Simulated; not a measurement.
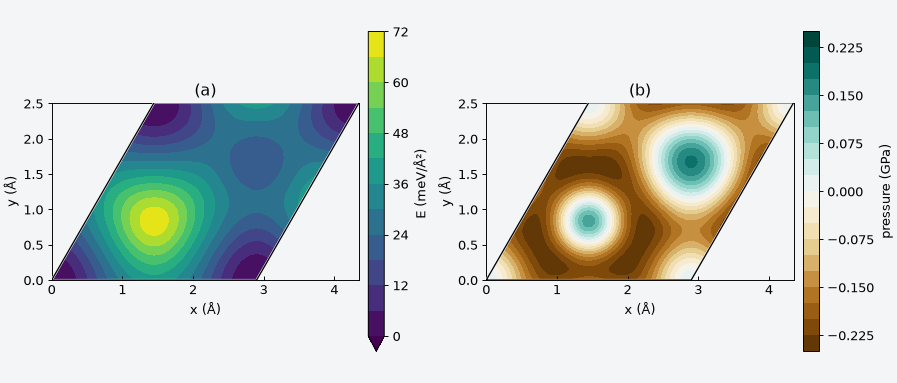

Ti (P6_3/mmc, No. 194; 6 atoms in the cell). 
- Gamma surface: rigid slide across a plane, one fault a cell; the plane is (0 0 1) of the conventional cell.
- Places are given modulo a cell vector. The map is drawn in real space over the plane of the slide.
- Nothing is relaxed (rigid halves, spacing across the cut fixed).
- The scan uses a 6 × 6 grid; 10 points were computed and 26 follow by symmetry.
- Energies: meV/Å², counted from the lowest grid point.
- Computed with DFT PBEsol, scalar-relativistic, plane waves, PAW. Settings: cutoff 520 eV, k-mesh 17×17×4 in the order of the run's cell vectors, gaussian smearing 0.15 eV, no spin polarisation.

Panel (a) is the energy and panel (b) the computed pressure on the same grid.

Drawn: filled contours, the outline of one cell of the plane. Between grid points the surface is interpolated.

Q: How does the pressure vary over the map, and what is it at the lowest grid point?

A: It runs from −0.24 GPa at (1/6, 1/6) of the cell vectors to 0.18 GPa at (4/6, 4/6) of the cell vectors. At the lowest grid point, (0/6, 0/6) of the cell vectors, it is 0.02 GPa.

PAW datasets: the set soft_1.

Timing: a run of the calculation behind this (6 atoms in its input) took 9.7 min of wall time on 4 threads of Arm Neoverse V1. Launch command: `dft run input.yaml --threads 4 --pin off --max-ram 8192MiB --backend cpu --events-out ev --progress --plain --runs-dir out`. The host was shared, so the time is rough. The program was a development build.
